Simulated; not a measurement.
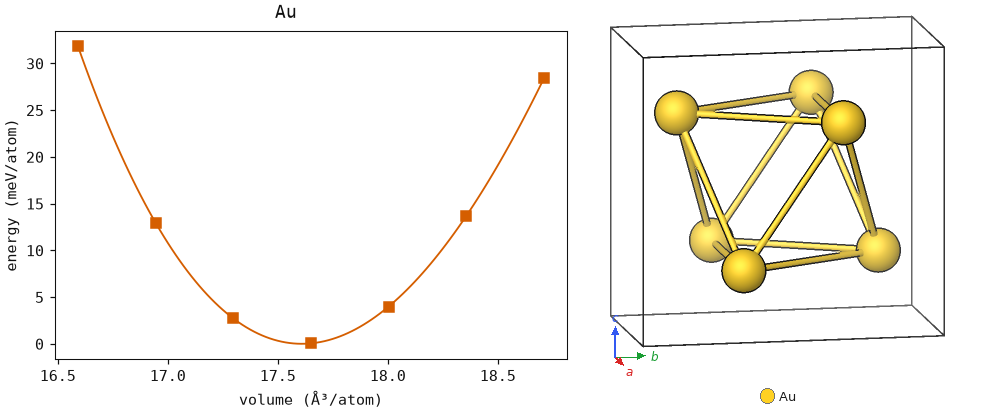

The figure shows the energy against volume for Au, space group Cmcm (No. 63). The conventional cell is drawn beside the plot.

Starting cell:
```
CELL_PARAMETERS angstrom
1.41131 -2.55593 0.00000
1.41131 2.55593 0.00000
0.00000 0.00000 4.89317
ATOMIC_POSITIONS crystal
Au 0.33467 0.66533 0.25000
Au 0.66533 0.33467 0.75000
```

How it was computed, with an electronic-structure code: plane-wave DFT, no spin polarisation; energies at scaled volumes of the given cell, shape and fractions fixed, counted from the fit's minimum, third-order Birch-Murnaghan fit. Level: r2SCAN.

k mesh 11×11×6; occupations Fermi–Dirac; smearing width 0.05 eV; potentials built-in PAW; wave cutoff 500 eV; density cutoff 2000 eV.

From this curve and the settings, what does the calculation give for the pressure at the same points?

The pressure falls from 10.72 GPa at volume 16.59 Å³/atom to −7.72 GPa at 18.71 Å³/atom, and changes sign near 17.61 Å³/atom.

```tsv
volume (Å³/atom)	pressure (GPa)
16.59	10.72
16.94	6.52
17.30	2.85
17.65	-0.36
18.00	-3.16
18.36	-5.60
18.71	-7.72
```

Caveats: spin-orbit coupling left out, heavy elements; the atomic fractions, and in a volume scan the shape, are frozen while scaling, which makes layered, chain and framework solids too stiff.

Run time: the r2SCAN equation of state behind this (2 atoms in its input) took 47 s on 2 threads of Arm Neoverse V2. The host was shared with other jobs. The program was a development build.
